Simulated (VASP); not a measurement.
## Run report: Cu, optical-spectrum calculation (part 2 of 3)

Cu (Fm-3m, 4 atoms in the cell); Kohn-Sham DFT of a periodic cell, optPBE-vdW, VASP PAW PBE potentials, recommended, no spin polarisation (VASP 6.6.1); cutoff 520 eV, 7×7×7 k-mesh, methfessel-paxton of 0.1 eV. The structure derives from an entry of the Crystallography Open Database.

Geometry of the input (Å; fractional positions):
```
3.6150  0.0000  0.0000
0.0000  3.6150  0.0000
0.0000  0.0000  3.6150
Cu 0.0000  0.0000  0.0000
Cu 0.0000  0.5000  0.5000
Cu 0.5000  0.0000  0.5000
Cu 0.5000  0.5000  0.0000
```

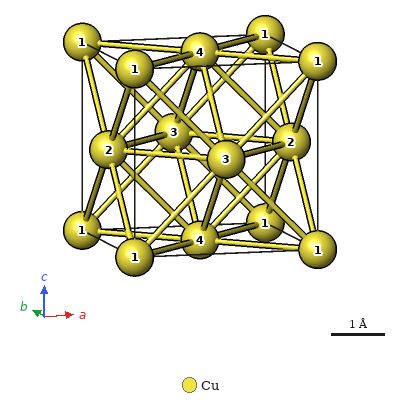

The structure as given in the input (ball-and-stick view of the cell of the calculation, seen slightly off an axis; atoms are numbered from 1 in the order of the input).

## Parts of OUTCAR, continued
```
 k-point    20 :       0.4286    0.4286    0.4286
  band No.  band energies     occupation
      1       2.3523      2.00000
      2       2.5498      2.00000
      3       2.5498      2.00000
      4       2.5498      2.00000
      5       4.3829      2.00000
      6       4.3829      2.00000
      7       4.3829      2.00000
      8       4.4679      2.00000
      9       4.4679      2.00000
     10       4.5062      2.00000
     11       4.5062      2.00000
     12       4.5062      2.00000
     13       5.3481      2.00000
     14       5.3481      2.00000
     15       5.3481      2.00000
     16       5.8081      2.00000
     17       5.8081      2.00000
     18       5.8401      2.00000
     19       5.8681      2.00000
     20       5.8681      2.00000
     21       5.8681      2.00000
     22       7.1909      2.06885
     23       7.1909      2.06885
     24       7.1909      2.06885
     25      11.4943      0.00000
     26      11.4943      0.00000
     27      11.4943      0.00000
     28      12.5503      0.00000
     29      27.2474      0.00000
     30      27.2475      0.00000
     31      27.2480      0.00000
     32      28.2710      0.00000
     33      28.2824      0.00000
     34      28.3173      0.00000
 [bands above 34 left out]

------------------------ aborting loop because EDIFF is reached ----------------------------------------

  FORCE on cell =-STRESS in cart. coord.  units (eV):
  Direction    XX          YY          ZZ          XY          YZ          ZX
  --------------------------------------------------------------------------------------
  -------------------------------------------------------------------------------------
  Total        1.1358846      1.1358846      1.1358846     -0.0000000     -0.0000000      0.0000000
  in kB       38.5229800     38.5229800     38.5229800     -0.0000000     -0.0000000      0.0000000
  external PRESSURE =      38.5229800 kB  Pullay stress =       0.0000000 kB

 VOLUME and BASIS-vectors are now :
 -----------------------------------------------------------------------------
  energy-cutoff  :      520.00
  volume of cell :       47.24
      direct lattice vectors                 reciprocal lattice vectors
     3.615000000  0.000000000  0.000000000     0.276625173  0.000000000  0.000000000
     0.000000000  3.615000000  0.000000000     0.000000000  0.276625173  0.000000000
     0.000000000  0.000000000  3.615000000     0.000000000  0.000000000  0.276625173

 POSITION                                       TOTAL-FORCE (eV/Angst)
 -----------------------------------------------------------------------------------
      0.00000      0.00000      0.00000        -0.000000      0.000000      0.000000
      0.00000      1.80750      1.80750         0.000000     -0.000000      0.000000
      1.80750      0.00000      1.80750         0.000000      0.000000     -0.000000
      1.80750      1.80750      0.00000        -0.000000     -0.000000      0.000000
 -----------------------------------------------------------------------------------
    total drift:                                0.000000      0.000000      0.000000

  FREE ENERGIE OF THE ION-ELECTRON SYSTEM (eV)
  ---------------------------------------------------
  free  energy   TOTEN  =        -2.0966405859 eV

  energy  without entropy=       -2.0971143221  energy(sigma->0) =       -2.09679850

Total vdW correction in eV:      8.3115514

 electrical conductivity sigma (Mega S m-1) (frequency dependency in vasprun.xml)
  --------------------------------------------------------------------------------------
       0.093       0.000       0.000
       0.000       0.093       0.000
       0.000       0.000       0.093

  frequency dependent IMAGINARY DIELECTRIC FUNCTION (independent particle, no local field effects) density-density
     E(ev)      X         Y         Z        XY        YZ        ZX
  --------------------------------------------------------------------------------------------------------------
     0.00000    -0.00000    -0.00000    -0.00000     0.00000     0.00000     0.00000
     1.05571     0.00619     0.00619     0.00619    -0.00000    -0.00000     0.00000
     2.11141     2.92636     2.92636     2.92636    -0.00000     0.00000    -0.00000
     3.16712    18.83605    18.83605    18.83605     0.00000     0.00000    -0.00000
     4.22282    11.04009    11.04009    11.04009     0.00000     0.00000    -0.00000
     5.27853     7.94084     7.94084     7.94084    -0.00000     0.00000    -0.00000
     6.33424    -0.03978    -0.03978    -0.03978    -0.00000     0.00000     0.00000
     7.38994     3.97749     3.97749     3.97749    -0.00000    -0.00000     0.00000
     8.44565     1.23215     1.23215     1.23215     0.00000     0.00000    -0.00000
     9.50135     3.57742     3.57742     3.57742     0.00000     0.00000     0.00000
    10.55706     2.65993     2.65993     2.65993    -0.00000    -0.00000    -0.00000
    11.61277     1.71646     1.71646     1.71646     0.00000     0.00000    -0.00000
    12.66847     1.55273     1.55273     1.55273    -0.00000     0.00000    -0.00000
    13.72418     1.69936     1.69936     1.69936    -0.00000    -0.00000     0.00000
    14.77988     0.95300     0.95300     0.95300    -0.00000    -0.00000     0.00000
    15.83559     1.01311     1.01311     1.01311    -0.00000    -0.00000    -0.00000
    16.89130     0.99594     0.99594     0.99594     0.00000     0.00000     0.00000
    17.94700     1.41289     1.41289     1.41289     0.00000    -0.00000     0.00000
    19.00271     0.99003     0.99003     0.99003     0.00000     0.00000    -0.00000
    20.05841     1.06463     1.06463     1.06463     0.00000     0.00000    -0.00000
    21.11412     0.59040     0.59040     0.59040     0.00000     0.00000    -0.00000
    22.16983     0.50357     0.50357     0.50357    -0.00000     0.00000    -0.00000
    23.22553     0.60219     0.60219     0.60219    -0.00000     0.00000    -0.00000
    24.28124     0.78253     0.78253     0.78253     0.00000     0.00000     0.00000
    25.33694     1.18281     1.18281     1.18281    -0.00000    -0.00000    -0.00000
    26.39265     0.73575     0.73575     0.73575     0.00000     0.00000     0.00000
    27.44836     0.54398     0.54398     0.54398     0.00000     0.00000    -0.00000
    28.50406     0.32286     0.32286     0.32286    -0.00000     0.00000     0.00000
    29.55977     0.24524     0.24524     0.24524     0.00000     0.00000    -0.00000
    30.61548     0.25699     0.25699     0.25699     0.00000     0.00000     0.00000
    31.67118     0.19425     0.19425     0.19425    -0.00000    -0.00000    -0.00000
    32.72689     0.23375     0.23375     0.23375     0.00000     0.00000    -0.00000
    33.78259     0.14717     0.14717     0.14717    -0.00000    -0.00000     0.00000
    34.83830     0.10575     0.10575     0.10575    -0.00000     0.00000     0.00000
    35.89401     0.04443     0.04443     0.04443    -0.00000     0.00000     0.00000
    36.94971     0.07757     0.07757     0.07757    -0.00000    -0.00000    -0.00000
    38.00542     0.03985     0.03985     0.03985    -0.00000     0.00000     0.00000
    39.06112     0.01302     0.01302     0.01302    -0.00000    -0.00000    -0.00000
    40.11683     0.00908     0.00908     0.00908    -0.00000     0.00000    -0.00000
    41.17254     0.02305     0.02305     0.02305    -0.00000    -0.00000     0.00000
    42.22824     0.02285     0.02285     0.02285    -0.00000    -0.00000     0.00000
    43.28395     0.02348     0.02348     0.02348    -0.00000     0.00000    -0.00000
    44.33965     0.01204     0.01204     0.01204     0.00000     0.00000    -0.00000
    45.39536     0.00599     0.00599     0.00599    -0.00000    -0.00000    -0.00000
    46.45107     0.00514     0.00514     0.00514     0.00000     0.00000    -0.00000
    47.50677     0.00457     0.00457     0.00457    -0.00000    -0.00000     0.00000
    48.56248     0.00299     0.00299     0.00299    -0.00000    -0.00000     0.00000
    49.61818     0.00174     0.00174     0.00174    -0.00000    -0.00000     0.00000
    50.67389     0.00190     0.00190     0.00190    -0.00000     0.00000    -0.00000
    51.72960     0.00118     0.00118     0.00118    -0.00000    -0.00000    -0.00000
    52.78530     0.00031     0.00031     0.00031    -0.00000    -0.00000    -0.00000
    53.84101     0.00651     0.00651     0.00651     0.00000     0.00000     0.00000
    54.89671     0.02198     0.02198     0.02198    -0.00000     0.00000     0.00000
    55.95242     0.00718     0.00718     0.00718    -0.00000     0.00000    -0.00000
    57.00813     0.00112     0.00112     0.00112     0.00000     0.00000    -0.00000
    58.06383     0.00298     0.00298     0.00298     0.00000     0.00000     0.00000
    59.11954    -0.00004    -0.00004    -0.00004     0.00000     0.00000     0.00000
    60.17524    -0.00000    -0.00000    -0.00000    -0.00000    -0.00000     0.00000
    61.23095     0.00191     0.00191     0.00191     0.00000     0.00000     0.00000
    62.28666     0.00041     0.00041     0.00041    -0.00000    -0.00000     0.00000
    63.34236     0.00159     0.00159     0.00159     0.00000     0.00000     0.00000
    64.39807     0.00005     0.00005     0.00005    -0.00000     0.00000     0.00000
    65.45377     0.00004     0.00004     0.00004    -0.00000     0.00000     0.00000
    66.50948     0.00025     0.00025     0.00025    -0.00000     0.00000     0.00000
    67.56519     0.00128     0.00128     0.00128     0.00000     0.00000    -0.00000
    68.62089     0.00247     0.00247     0.00247     0.00000    -0.00000    -0.00000
    69.67660     0.00220     0.00220     0.00220    -0.00000    -0.00000     0.00000
    70.73230     0.00369     0.00369     0.00369    -0.00000    -0.00000    -0.00000
    71.78801     0.00025     0.00025     0.00025     0.00000     0.00000     0.00000
    72.84372     0.00386     0.00386     0.00386    -0.00000    -0.00000     0.00000
    73.89942     0.00016     0.00016     0.00016     0.00000     0.00000    -0.00000
    74.95513     0.00007     0.00007     0.00007    -0.00000     0.00000    -0.00000
    76.01083    -0.00000    -0.00000    -0.00000    -0.00000    -0.00000    -0.00000
    77.06654    -0.00000    -0.00000    -0.00000    -0.00000    -0.00000     0.00000
    78.12225    -0.00000    -0.00000    -0.00000    -0.00000     0.00000     0.00000
    79.17795    -0.00000    -0.00000    -0.00000    -0.00000     0.00000    -0.00000
    80.23366     0.00006     0.00006     0.00006    -0.00000     0.00000    -0.00000
    81.28937    -0.00000    -0.00000    -0.00000    -0.00000     0.00000     0.00000
    82.34507    -0.00000    -0.00000    -0.00000    -0.00000    -0.00000    -0.00000
    83.40078    -0.00000    -0.00000    -0.00000    -0.00000     0.00000     0.00000
    84.45648     0.00000     0.00000     0.00000    -0.00000     0.00000     0.00000
    85.51219     0.00000     0.00000     0.00000    -0.00000     0.00000     0.00000
    86.56790     0.00000     0.00000     0.00000    -0.00000     0.00000     0.00000
    87.62360     0.00000     0.00000     0.00000    -0.00000     0.00000     0.00000
    88.67931     0.00000     0.00000     0.00000    -0.00000     0.00000     0.00000
    89.73501     0.00000     0.00000     0.00000    -0.00000     0.00000     0.00000
    90.79072     0.00000     0.00000     0.00000    -0.00000     0.00000     0.00000
    91.84643     0.00000     0.00000     0.00000    -0.00000     0.00000     0.00000
    92.90213     0.00000     0.00000     0.00000    -0.00000     0.00000     0.00000
    93.95784     0.00000     0.00000     0.00000    -0.00000     0.00000     0.00000
    95.01354     0.00000     0.00000     0.00000    -0.00000     0.00000     0.00000
    96.06925     0.00000     0.00000     0.00000    -0.00000     0.00000     0.00000
    97.12496     0.00000     0.00000     0.00000    -0.00000     0.00000     0.00000
    98.18066     0.00000     0.00000     0.00000    -0.00000     0.00000     0.00000
    99.23637     0.00000     0.00000     0.00000    -0.00000     0.00000     0.00000
   100.29207     0.00000     0.00000     0.00000    -0.00000     0.00000     0.00000
   101.34778     0.00000     0.00000     0.00000    -0.00000     0.00000     0.00000
   102.40349     0.00000     0.00000     0.00000    -0.00000     0.00000     0.00000
   103.45919     0.00000     0.00000     0.00000    -0.00000     0.00000     0.00000
   104.51490     0.00000     0.00000     0.00000    -0.00000     0.00000     0.00000

  frequency dependent      REAL DIELECTRIC FUNCTION (independent particle, no local field effects) density-density
     E(ev)        X           Y           Z          XY          YZ          ZX
  --------------------------------------------------------------------------------------------------------------
     0.00000     8.03646     8.03646     8.03646     0.00000     0.00000    -0.00000
     1.05571     8.96911     8.96911     8.96911     0.00000     0.00000    -0.00000
     2.11141     3.82105     3.82105     3.82105     0.00000     0.00000    -0.00000
     3.16712     3.85730     3.85730     3.85730    -0.00000    -0.00000    -0.00000
     4.22282     8.18950     8.18950     8.18950    -0.00000    -0.00000     0.00000
     5.27853     1.17552     1.17552     1.17552     0.00000     0.00000    -0.00000
     6.33424     0.57188     0.57188     0.57188    -0.00000    -0.00000     0.00000
     7.38994    -0.58327    -0.58327    -0.58327     0.00000    -0.00000     0.00000
     8.44565     0.56227     0.56227     0.56227     0.00000     0.00000    -0.00000
     9.50135     0.53341     0.53341     0.53341     0.00000     0.00000    -0.00000
    10.55706     0.21160     0.21160     0.21160    -0.00000    -0.00000    -0.00000
    11.61277    -0.05757    -0.05757    -0.05757    -0.00000     0.00000     0.00000
    12.66847     0.51900     0.51900     0.51900     0.00000     0.00000     0.00000
    13.72418     0.41924     0.41924     0.41924     0.00000    -0.00000     0.00000
    14.77988     0.45275     0.45275     0.45275    -0.00000    -0.00000     0.00000
    15.83559     0.19594     0.19594     0.19594    -0.00000    -0.00000    -0.00000
    16.89130     0.00126     0.00126     0.00126     0.00000    -0.00000    -0.00000
    17.94700     0.45819     0.45819     0.45819     0.00000     0.00000     0.00000
    19.00271    -0.01561    -0.01561    -0.01561    -0.00000    -0.00000    -0.00000
    20.05841     0.57058     0.57058     0.57058     0.00000     0.00000    -0.00000
    21.11412     0.37080     0.37080     0.37080     0.00000     0.00000    -0.00000
    22.16983     0.45002     0.45002     0.45002    -0.00000    -0.00000    -0.00000
    23.22553     0.59256     0.59256     0.59256    -0.00000     0.00000    -0.00000
    24.28124     0.40786     0.40786     0.40786     0.00000     0.00000     0.00000
    25.33694     0.20207     0.20207     0.20207     0.00000    -0.00000     0.00000
    26.39265     0.25087     0.25087     0.25087    -0.00000    -0.00000    -0.00000
    27.44836     0.24701     0.24701     0.24701     0.00000     0.00000    -0.00000
    28.50406     0.41920     0.41920     0.41920     0.00000     0.00000    -0.00000
    29.55977     0.43841     0.43841     0.43841     0.00000     0.00000     0.00000
    30.61548     0.45410     0.45410     0.45410     0.00000     0.00000    -0.00000
    31.67118     0.37544     0.37544     0.37544     0.00000    -0.00000     0.00000
    32.72689     0.52070     0.52070     0.52070    -0.00000    -0.00000     0.00000
    33.78259     0.55365     0.55365     0.55365     0.00000    -0.00000     0.00000
    34.83830     0.55575     0.55575     0.55575     0.00000     0.00000    -0.00000
    35.89401     0.58001     0.58001     0.58001     0.00000     0.00000     0.00000
    36.94971     0.66020     0.66020     0.66020     0.00000     0.00000    -0.00000
    38.00542     0.66032     0.66032     0.66032     0.00000    -0.00000     0.00000
    39.06112     0.67772     0.67772     0.67772    -0.00000    -0.00000     0.00000
    40.11683     0.71377     0.71377     0.71377    -0.00000    -0.00000     0.00000
    41.17254     0.74965     0.74965     0.74965     0.00000     0.00000     0.00000
    42.22824     0.73835     0.73835     0.73835     0.00000     0.00000     0.00000
    43.28395     0.75032     0.75032     0.75032    -0.00000    -0.00000     0.00000
    44.33965     0.76676     0.76676     0.76676    -0.00000    -0.00000    -0.00000
    45.39536     0.78516     0.78516     0.78516     0.00000    -0.00000    -0.00000
    46.45107     0.79839     0.79839     0.79839     0.00000    -0.00000    -0.00000
    47.50677     0.80629     0.80629     0.80629     0.00000    -0.00000     0.00000
    48.56248     0.81888     0.81888     0.81888     0.00000    -0.00000     0.00000
    49.61818     0.82741     0.82741     0.82741     0.00000    -0.00000     0.00000
    50.67389     0.83965     0.83965     0.83965     0.00000    -0.00000     0.00000
    51.72960     0.84561     0.84561     0.84561     0.00000    -0.00000     0.00000
    52.78530     0.85917     0.85917     0.85917     0.00000    -0.00000     0.00000
    53.84101     0.85998     0.85998     0.85998     0.00000     0.00000     0.00000
    54.89671     0.87217     0.87217     0.87217     0.00000    -0.00000    -0.00000
    55.95242     0.87138     0.87138     0.87138     0.00000    -0.00000     0.00000
    57.00813     0.87088     0.87088     0.87088     0.00000    -0.00000     0.00000
    58.06383     0.87759     0.87759     0.87759    -0.00000    -0.00000     0.00000
    59.11954     0.88205     0.88205     0.88205     0.00000    -0.00000     0.00000
    60.17524     0.88793     0.88793     0.88793     0.00000    -0.00000     0.00000
    61.23095     0.89359     0.89359     0.89359     0.00000    -0.00000     0.00000
    62.28666     0.89834     0.89834     0.89834     0.00000    -0.00000     0.00000
    63.34236     0.90086     0.90086     0.90086     0.00000    -0.00000     0.00000
    64.39807     0.90530     0.90530     0.90530     0.00000    -0.00000     0.00000
    65.45377     0.90852     0.90852     0.90852     0.00000    -0.00000     0.00000
    66.50948     0.91377     0.91377     0.91377     0.00000    -0.00000     0.00000
    67.56519     0.91311     0.91311     0.91311     0.00000    -0.00000     0.00000
    68.62089     0.91804     0.91804     0.91804     0.00000    -0.00000     0.00000
    69.67660     0.92124     0.92124     0.92124     0.00000    -0.00000     0.00000
    70.73230     0.92356     0.92356     0.92356     0.00000    -0.00000     0.00000
    71.78801     0.92357     0.92357     0.92357     0.00000     0.00000     0.00000
    72.84372     0.92782     0.92782     0.92782     0.00000    -0.00000     0.00000
    73.89942     0.92871     0.92871     0.92871     0.00000    -0.00000     0.00000
    74.95513     0.93118     0.93118     0.93118     0.00000    -0.00000     0.00000
    76.01083     0.93344     0.93344     0.93344     0.00000    -0.00000     0.00000
    77.06654     0.93548     0.93548     0.93548     0.00000    -0.00000     0.00000
    78.12225     0.93740     0.93740     0.93740     0.00000    -0.00000     0.00000
    79.17795     0.93925     0.93925     0.93925     0.00000    -0.00000     0.00000
    80.23366     0.94105     0.94105     0.94105     0.00000    -0.00000     0.00000
    81.28937     0.94267     0.94267     0.94267     0.00000    -0.00000     0.00000
    82.34507     0.94420     0.94420     0.94420     0.00000    -0.00000     0.00000
```
